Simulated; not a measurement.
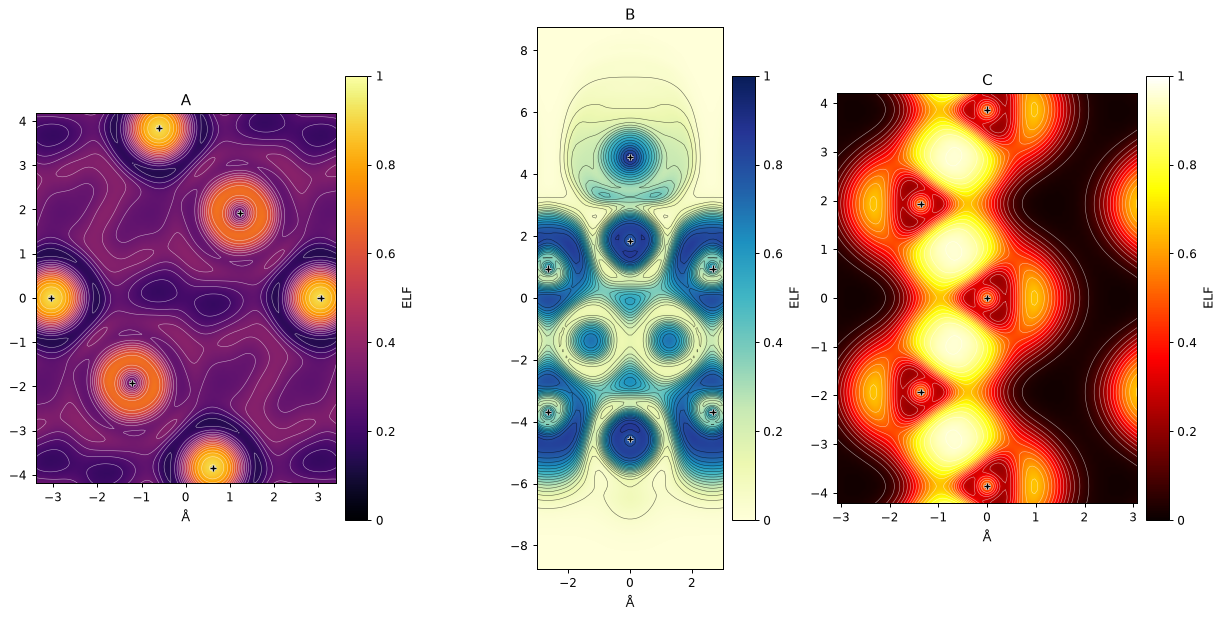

The ELF of 3 systems, each on a plane through atoms (crosses mark nuclei in the plane).

Level of theory: DFT PBE, scalar-relativistic, plane waves, PAW.

System 1: MnIr, the (111) plane of the cell of the magnetic structure. Space group P4/mmm; spin-polarised.

System 2: Si, the (110) plane of the conventional cell. Space group Fd-3m.

```cif
data_structure
_symmetry_space_group_name_H-M 'P 1'
_symmetry_Int_Tables_number 1
_cell_length_a 5.4698
_cell_length_b 5.4698
_cell_length_c 5.4698
_cell_angle_alpha 90.000
_cell_angle_beta 90.000
_cell_angle_gamma 90.000
_cell_volume 163.65
loop_
_atom_site_label
_atom_site_type_symbol
_atom_site_fract_x
_atom_site_fract_y
_atom_site_fract_z
_atom_site_occupancy
Si1 Si 0.00000 0.00000 0.00000 1
Si2 Si 0.50000 0.50000 0.00000 1
Si3 Si 0.50000 0.00000 0.50000 1
Si4 Si 0.00000 0.50000 0.50000 1
Si5 Si 0.25000 0.25000 0.25000 1
Si6 Si 0.75000 0.75000 0.25000 1
Si7 Si 0.75000 0.25000 0.75000 1
Si8 Si 0.25000 0.75000 0.75000 1
```

System 3: Hf6Si4Ag (slab), the (100) plane of the calculation cell, a cut from vacuum to vacuum. Relaxed with some atoms held in place (force components of up to 1.3 eV/Å remain on those); computed without spin polarisation.

Which map belongs to which system?

Panel A is system 1, MnIr: the plane holds Mn and Ir. Mn–Ir (2.65 Å): the ELF is about 0.35 at the midpoint. Panel B is system 3, Hf6Si4Ag: the plane holds Hf, Si and Ag. Hf–Ag (2.72 Å): the ELF is about 0.35 at the midpoint. Panel C is system 2, Si: the plane holds Si. Si–Si (2.37 Å): the ELF peaks at about 0.95 between the atoms; a covalent bond.

Wall time of the runs: PBE single point (2 runs, 2 to 4 atoms), 8.2 to 81 s each on 1 to 4 threads; PBE relaxation (11 atoms), 30 min on one thread. They ran on various Arm Neoverse and Intel Xeon processors. Launch command of the longest: `dft run input.yaml --threads 1 --pin off --max-ram 2560MiB --backend cpu --events-out ev --progress --plain --runs-dir out`. This isn't a like-for-like benchmark. The hosts were shared, and the program was a development build.
